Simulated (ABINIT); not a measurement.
## Geometry relaxation of LiCl

- system: LiCl (Fm-3m, 2 atoms in the cell)
- method: Kohn-Sham DFT of a periodic cell, revPBE with D3, JTH PAW PBE v2.0, no spin polarisation (ABINIT 10.8.3)

The structure derives from an entry of the Crystallography Open Database.

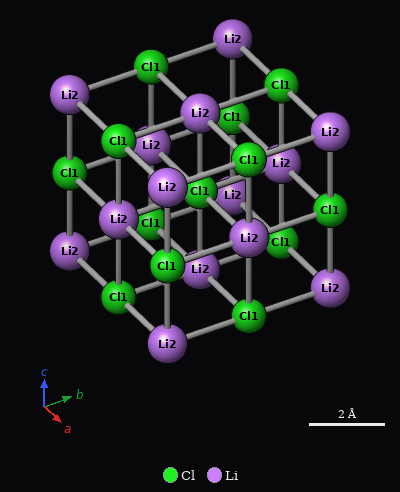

The structure as given in the input (ball-and-stick view of the cell 4 times as large as that of the calculation, set on its symmetry axes, seen at an oblique angle; atoms are numbered from 1 in the order of the input). Near neighbours in the crystal (not all of them lie inside the picture): Cl has 6 Li at 2.56 Å; Li has 6 Cl at 2.56 Å.

### Input file
```python
import json, os
import numpy as np
from ase.optimize import BFGS
from ase.filters import FrechetCellFilter
from ase.units import GPa
from ase.calculators.abinit import Abinit, AbinitProfile
from ase.io import read

atoms = read('LiCl.cif')

profile = AbinitProfile(command='abinit', pp_paths=[os.path.abspath('pseudos')])
params = dict(
    pps='pawxml', xc='PBE',
    chksymtnons=0,
    tolsym=1e-05,
    ecut=680.2847,
    pawecutdg=1278.9352,
    kptopt=1,
    ngkpt=[9, 9, 9],
    nshiftk=1,
    shiftk=[0.0, 0.0, 0.0],
    ixc=14,
    vdw_xc=6,
    nband=7,
    occopt=1,
    nstep=100,
    tolvrs=1e-09,
    diemac=6.0,
    prtwf=0,
    prtden=0,
    ecutsm=0.5,
)

atoms.calc = Abinit(profile=profile, directory='run', **params)
opt = BFGS(FrechetCellFilter(atoms), trajectory='opt.traj')
converged = opt.run(fmax=0.01, steps=30)
print('converged', converged)
print('cell (A)', np.round(atoms.cell[:], 5).tolist())
energy = atoms.get_potential_energy()
forces = atoms.get_forces()
stress = atoms.get_stress()
print(f'energy {energy:.6f} eV')
print('forces (eV/A)')
print(np.round(forces, 5))
print('stress (GPa, Voigt, tension positive)', np.round(stress / GPa, 4))
json.dump(dict(energy=energy, forces=forces.tolist(), stress=stress.tolist(), cell=atoms.cell.tolist(), frac=atoms.get_scaled_positions(wrap=False).tolist()), open('results.json', 'w'))
```

### File LiCl.cif
```
data_LiCl
_cell_length_a 3.62713252
_cell_length_b 3.62713252
_cell_length_c 3.62713252
_cell_angle_alpha 60.00000000
_cell_angle_beta 60.00000000
_cell_angle_gamma 60.00000000
_space_group_name_H-M_alt 'P1'
_space_group_name_Hall 'P 1'
_space_group_IT_number 1
loop_
_space_group_symop_operation_xyz
'x,y,z'
loop_
_atom_site_label
_atom_site_type_symbol
_atom_site_symmetry_multiplicity
_atom_site_Wyckoff_symbol
_atom_site_fract_x
_atom_site_fract_y
_atom_site_fract_z
_atom_site_occupancy
Cl1 Cl 1 a 0.5000000000 0.5000000000 0.5000000000 1
Li1 Li 1 a 0.0000000000 0.0000000000 0.0000000000 1
```

### File abinit.in
```
chksymtnons 0
diemac 6.0
ecut 680.2847 eV
ecutsm 0.5
ixc 14
kptopt 1
natom 2
nband 7
ngkpt
9 9 9
nshiftk 1
nsppol 1
nstep 100
occopt 1
pawecutdg 1278.9352 eV
prtden 0
prtwf 0
shiftk
0.0 0.0 0.0
tolsym 1e-05
tolvrs 1e-09
vdw_xc 6
#Definition of the unit cell
acell
1.00000000000000 1.00000000000000 1.00000000000000 Angstrom
rprim
3.64089539587083 -0.00000000000000 0.00000000000000
1.82044769793541 3.15310790534593 0.00000000000000
1.82044769793541 1.05103596844864 2.97277864224403
chkprim 0 # Allow non-primitive cells
#Definition of the atom types
ntypat 2
znucl 3 17
#Enumerate different atomic species
typat
 2 1
pseudos "./pseudos/Li.GGA_PBE-JTH.xml,
./pseudos/Cl.GGA_PBE-JTH.xml"
#Definition of the atoms
xcart
6.88029515101648 3.97234025754344 2.80886873328929
0.00000000000000 0.00000000000000 0.00000000000000
chkexit 1 # abinit.exit file in the running directory terminates after the current SCF
```

Launched with:
```bash
python run.py
```

### Log
```
Step          Energy          fmax
BFGS:    0     -620.290412        0.038036
BFGS:    1     -620.290472        0.035307
BFGS:    2     -620.290806        0.000980
converged True
cell (A) [[3.6409, -0.0, 0.0], [1.82045, 3.15311, 0.0], [1.82045, 1.05104, 2.97278]]
energy -620.290806 eV
forces (eV/A)
[[-0. -0. -0.]
 [-0. -0. -0.]]
stress (GPa, Voigt, tension positive) [0.0092 0.0092 0.0092 0.     0.     0.    ]
```

### Trajectory as extended XYZ (Å, eV, eV/Å), 3 frames, from step=0 to step=2
```
2
Lattice="3.6271 0.0000 0.0000 1.8136 3.1412 0.0000 1.8136 1.0471 2.9615" Properties=species:S:1:pos:R:3:forces:R:3 step=0 energy=-620.29041
Cl    3.6271    2.0941    1.4808    0.0000   0.0000   0.0000
Li    0.0000    0.0000    0.0000    0.0000   0.0000   0.0000
2
Lattice="3.6281 0.0000 0.0000 1.8141 3.1420 0.0000 1.8141 1.0473 2.9623" Properties=species:S:1:pos:R:3:forces:R:3 step=1 energy=-620.29047
Cl    3.6281    2.0947    1.4812    0.0000   0.0000   0.0000
Li    0.0000    0.0000    0.0000    0.0000   0.0000   0.0000
2
Lattice="3.6409 0.0000 0.0000 1.8204 3.1531 0.0000 1.8204 1.0510 2.9728" Properties=species:S:1:pos:R:3:forces:R:3 step=2 energy=-620.29081
Cl    3.6409    2.1021    1.4864    0.0000   0.0000   0.0000
Li    0.0000    0.0000    0.0000    0.0000   0.0000   0.0000
```

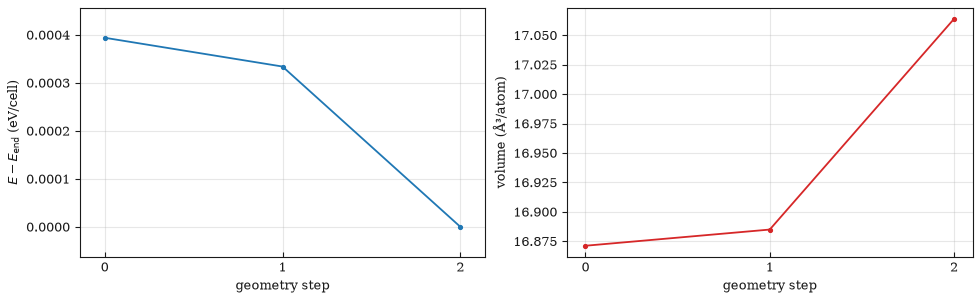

Progress of the relaxation, step by step (steps are counted from 0). The atoms keep their places relative to the cell (all moves are under 0.005 Å). Cell: a = b = c 5.130 → 5.149 Å (+0.4 %). Volume +1.1 %. Among the contacts that change: Cl1–Li2 2.565 → 2.575 Å. The space group stays Fm-3m (No. 225). Over 2 geometry steps the energy falls by 0.4 meV per cell of the calculation. All forces vanish by symmetry, so only the cell relaxes. (Atoms are counted from 1 in the order of the input.)

### Summary

- outcome: converged
- space group (tolerance 0.01 Å): Fm-3m (225)
- electrons treated: 10
- free energy: −620.2909 eV
- Fermi energy: 0.520 eV
- gap on the k-point mesh: 6.46 eV
- pressure: −0.01 GPa
- final volume: 34.13 Å³
- largest force (length of the vector) at the end: under 0.001 eV/Å
- final cell: a = 3.641 Å, b = 3.641 Å, c = 3.641 Å, α = 60.00°, β = 60.00°, γ = 60.00°
- hardware: 1 thread of Intel Xeon (Emerald Rapids), 64 GiB of memory available, shared host
- wall time: 29 s
- peak memory: 0.1 GiB
